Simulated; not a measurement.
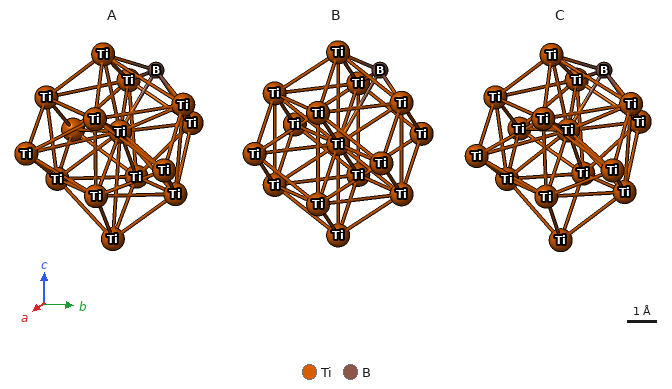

3 geometries from one relaxation of a defect cell of composition Ti$_{32}$B, in shuffled order. The picture is a ball-and-stick view of the atoms within 4.2 Å of the atom that moves most (axes of the conventional cell (2 times the calculation's cell)), seen slightly off an axis. Lengths and directions refer to the drawn axes.

Case: B interstitial, charge +0, atoms relaxed at the host's cell.

Computed with DFT PBE, scalar-relativistic, plane waves, PAW. (plane-wave cutoff 420 eV; k-point mesh 4 × 4 × 4; occupations gaussian; smearing width 0.1 eV; no spin polarisation; atoms relaxed in a fixed cell; force threshold 0.025 eV/Å; at most 45 steps)

Q: Put them in the order of the run, from the start to the converged end.

A: B, A, C. They are steps 0, 3, 8, at +5.215 eV per cell of the calculation, +0.233 eV per cell of the calculation relative to the last. The largest moves, 0.51 Å, are those of Ti atoms. B stays in place. The lattice vectors keep their values. Some distances before and after: Ti–Ti 3.256 → 3.886 Å, B–Ti 2.934 → 2.427 Å, Ti–Ti 3.256 → 2.788 Å, Ti–Ti 2.819 → 3.271 Å. The energy falls by 5.215 eV per cell of the calculation in 7 accepted moves (8 points after the start). The largest force component goes from 4.8 to 0.024 eV/Å. The line search rejected the trial step at point 7 of the run, counted from 0. Cost: 15 min on 4 threads of Arm Neoverse V1, on a shared host, peak memory 3.3 GiB.
